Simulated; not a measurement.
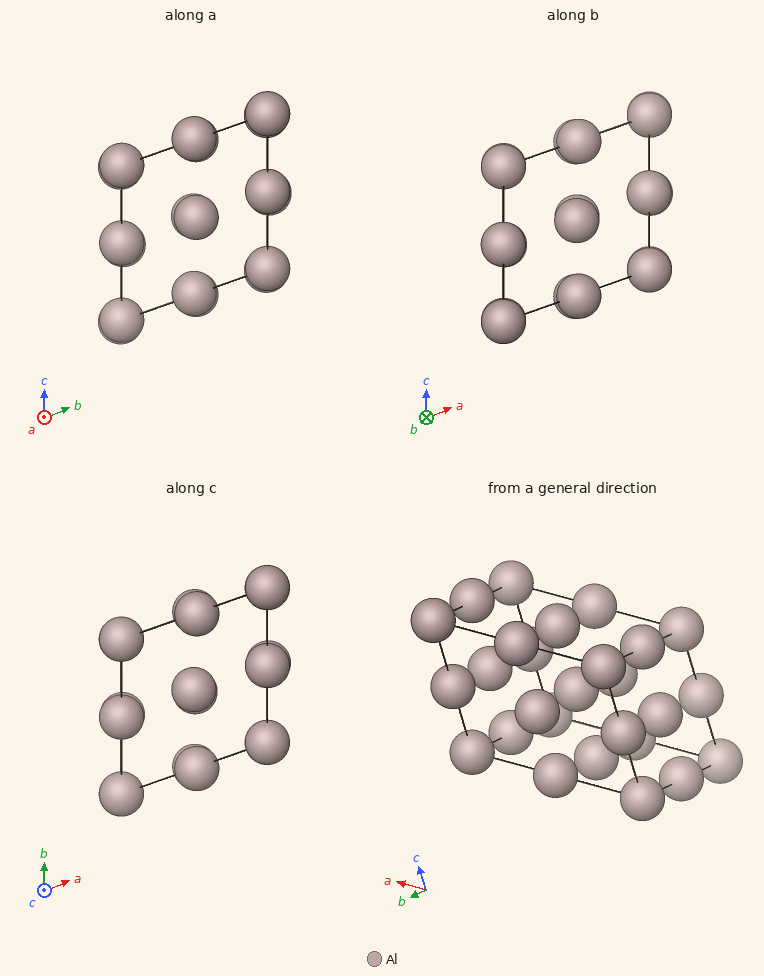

Spheres-only drawing of the structure, looking along the a axis, along the b axis, along the c axis and from a general direction. One unit cell is framed, with atoms on its boundary repeated.

Lattice parameters: a = 5.632 Å, b = 5.632 Å, c = 5.632 Å, α = 60.00°, β = 60.00°, γ = 60.00°.

Question: Count the atoms in the cell.

Answer: 8 (aluminium), counting shared atoms by their share.

Question: If the small displacements are ignored, what structure is it?

Answer: It is a distorted form of a face-centred cubic structure, space group Fm-3m (No. 225) within 0.25 Å: face-centred cubic (Cu type).

The cell started as a structure as deposited in the Crystallography Open Database. The cell was then strained or its atoms displaced on purpose. A calculation with the program used it as input.

Timing: the PBE+D3(BJ) single point behind this (8 atoms in its input) took 3.5 min of wall time on 2 threads of Intel Xeon at 2.7 GHz, with a peak memory of 2.9 GiB. The host was shared with other jobs. The program was a development build.
